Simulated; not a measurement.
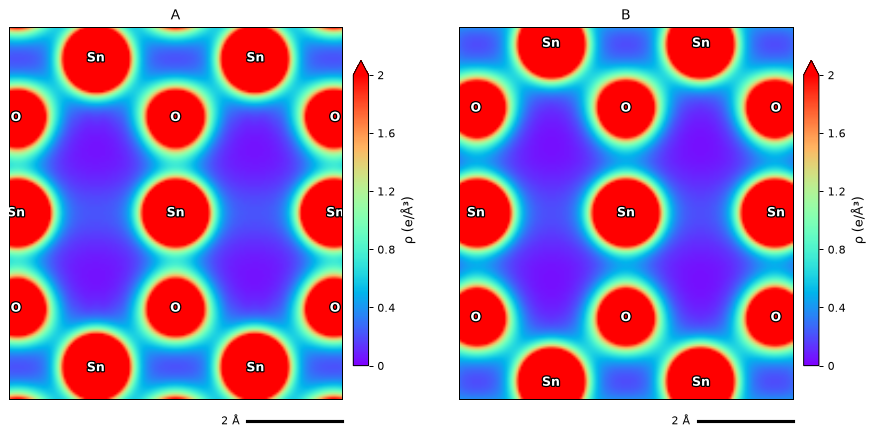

SnO₂. The valence electron density of two cells that differ in size and shape, on the (110) plane of each (indices in the axes of the calculation cell), at one length scale and on one colour scale: B has 13.4 Å³ an atom and A 11.9.

Space group P4₂/mnm; a cell that goes back to a database of computed crystals (as listed there, or changed since), not necessarily the ambient phase.

These are results of an electronic-structure code, DFT PBE, scalar-relativistic, plane waves, PAW, not measurements.

### What does the compression do to the bonding and the properties?

From the larger cell to the smaller, the shortest Sn–O contact goes from 2.09 to 2.01 Å, and the density at its midpoint from 0.64 to 0.75 e/Å³; the pressure goes from −6 to 9 GPa; the Kohn–Sham gap goes from 0.45 eV to 1.1 eV.

Of two timed runs behind this (PBE cell relaxation; inputs of 6 atoms), the shorter took 23 s of wall time and the longer 25 s, on one thread of Intel Xeon 6975P-C (Granite Rapids). The hosts were shared, so the times are rough. The program was a development build.
